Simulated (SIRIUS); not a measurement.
# Energy of CaH2O2 along an even scaling of the cell

System: CaH2O2 (P-3m1, 5 atoms in the cell).
Method: Kohn-Sham DFT of a periodic cell, PBEsol, dojo-sr-pbesol-0.4.1-standard, no spin polarisation (SIRIUS 7.12.0).

The 7 runs differ only in the geometry, by an even scaling of the cell at fixed fractional positions. The structure derives from an entry of the Crystallography Open Database.

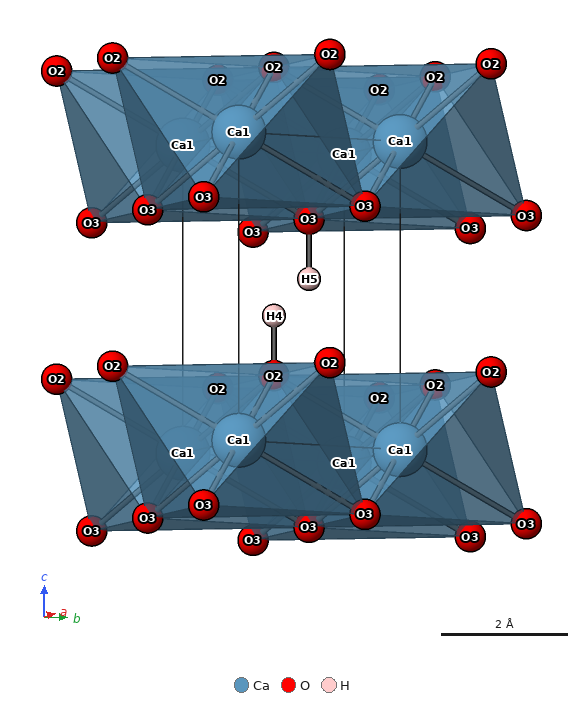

Figure 1. The structure of run 4 (polyhedral view of the cell of the calculation, seen at an oblique angle; polyhedra are completed across the faces of the cell; atoms are numbered from 1 in the order of the input). An atom can appear more than once, as a periodic image.

## Input of run 4
```
{
  "control": {
    "processing_unit": "cpu",
    "verbosity": 2,
    "num_bands_to_print": 20,
    "print_forces": true,
    "print_stress": true
  },
  "parameters": {
    "electronic_structure_method": "pseudopotential",
    "xc_functionals": ["XC_GGA_X_PBE_SOL", "XC_GGA_C_PBE_SOL"],
    "gk_cutoff": 9.2,
    "pw_cutoff": 18.4,
    "ngridk": [9, 9, 6],
    "shiftk": [0, 0, 0],
    "smearing": "fermi_dirac",
    "smearing_width": 0.0018374661,
    "num_bands": 20,
    "num_mag_dims": 0,
    "num_dft_iter": 100,
    "energy_tol": 1e-08,
    "density_tol": 1e-06
  },
  "iterative_solver": {
    "type": "davidson",
    "min_tolerance": 1e-10
  },
  "mixer": {
    "type": "anderson",
    "beta": 0.7,
    "max_history": 8
  },
  "settings": {
    "tol_ne": 1e-10,
    "pseudo_grid_cutoff": 6.5
  },
  "unit_cell": {
    "lattice_vectors": [
      [6.782227061282, 0.0, 0.0],
      [-3.391113530641, 5.873580929338, 0.0],
      [0.0, 0.0, 9.280444998037]
    ],
    "atom_coordinate_units": "lattice",
    "atom_types": ["Ca", "O", "H"],
    "atom_files": {
      "H": "H.json",
      "O": "O.json",
      "Ca": "Ca.json"
    },
    "atoms": {
      "Ca": [
        [0.0, 0.0, 0.0]
      ],
      "O": [
        [0.6666666667, 0.3333333333, 0.2341],
        [0.3333333333, 0.6666666667, 0.7659]
      ],
      "H": [
        [0.6666666667, 0.3333333333, 0.4285],
        [0.3333333333, 0.6666666667, 0.5715]
      ]
    }
  }
}
```

Command:
```bash
upf_to_json H.upf
upf_to_json O.upf
upf_to_json Ca.upf
OMP_NUM_THREADS=4 sirius.scf --input=sirius.json --output=out.json --task=0
```

Run 6 differs from it as follows:
```diff
-      [6.782227061282, 0.0, 0.0],
-      [-3.391113530641, 5.873580929338, 0.0],
-      [0.0, 0.0, 9.280444998037]
+      [6.871477125961, 0.0, 0.0],
+      [-3.435738563075, 5.95087375272, 0.0],
+      [0.0, 0.0, 9.402570121471]
```

## Results, with one run withheld

| run | volume per atom (Å³) | free energy per atom, from the lowest run given (meV) | pressure (GPa) | gap on the mesh (eV) |
| --- | --- | --- | --- | --- |
| 1 | 10.299 | 10.89 | 5.90 | 4.34 |
| 2 | 10.518 | 4.38 | 3.61 | 4.26 |
| 3 | 10.738 | 0.84 | 1.54 | 4.18 |
| 4 | 10.957 | 0.00 | −0.33 | 4.10 |
| 5 | 11.176 | 1.60 | −2.02 | 4.03 |
| 6 | 11.395 | ? | ? | ? |
| 7 | 11.614 | 11.20 | −4.94 | 3.89 |

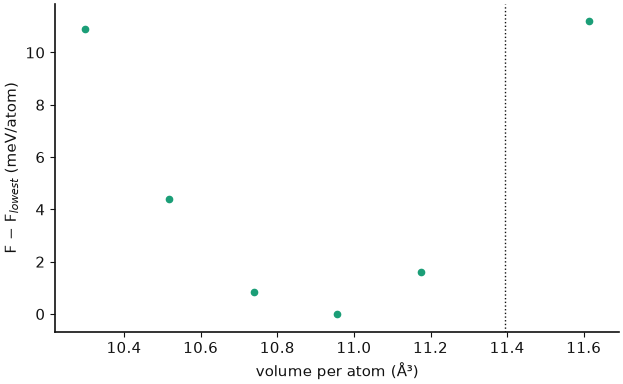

Figure 2. Free energy per atom of the runs given; the dotted line marks run 6.

Fit the runs given and predict run 6.

A cubic polynomial in V^(−2/3) (the Birch–Murnaghan form), fitted to the 6 runs given, misses them by under 0.01 meV per atom. With x = V^(−2/3) − 0.20379 Å⁻², it reads F = 0.028853 + 206.23 x + 1.6751e+05 x² − 20486 x³ (meV per atom). At run 6 it gives 5.40 meV per atom, and the run itself gives 5.40. The slope of the fit gives a pressure −dF/dV of −3.54 GPa there, and the run prints −3.56 GPa. The fit has its minimum at 10.919 Å³ per atom, where V d²F/dV² gives 90.2 GPa. Cell shape and fractional positions are held, so this is the stiffness under even scaling; the relaxed bulk modulus wasn't computed and can be far lower in a crystal of layers, chains or molecules like this one. The gap on the mesh goes, without turning, from 4.34 eV in run 1 to 3.89 eV in run 7; run 6 has 3.96 eV. These are gaps of this functional on this mesh, which can miss the band edges; they aren't the measured gap.

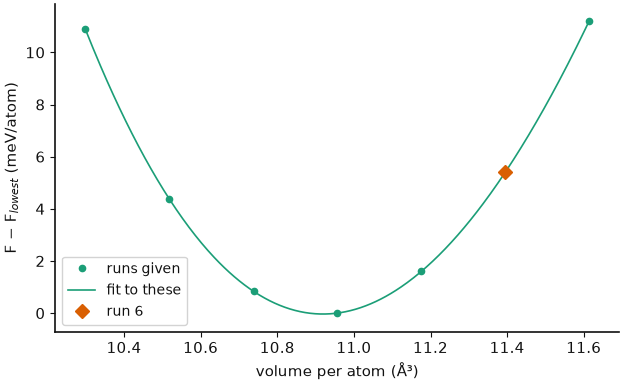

Figure 3. The fit and the withheld run.

## Some lines of the output (run 6)
```
[...]
[find] band gap (eV)                  :       3.95603713
[find] Efermi                         :       0.15249936
[find] Total energy                   :     -72.95379280 (Ha),    -145.90758560 (Ry)
[find] Free energy (E-TS)             :     -72.95379280 (Ha),    -145.90758560 (Ry)
[find] band gap (eV)                  :       3.95606910
[find] Efermi                         :       0.15249742
[find] Total energy                   :     -72.95379280 (Ha),    -145.90758561 (Ry)
[find] Free energy (E-TS)             :     -72.95379280 (Ha),    -145.90758561 (Ry)
[find] band gap (eV)                  :       3.95607397
[find] Efermi                         :       0.15247842
[find] band gap (eV)                  :       3.95605804
[find] Efermi                         :       0.15247855
[find] band gap (eV)                  :       3.95603980
[find] Efermi                         :       0.15247876
```

Timing: 7 timed runs behind this (PBEsol single point; inputs of 5 atoms) took 30 to 33 s of wall time each (median 32 s), on 4 threads of Intel Xeon 6975P-C (Granite Rapids). The hosts were shared with other jobs.
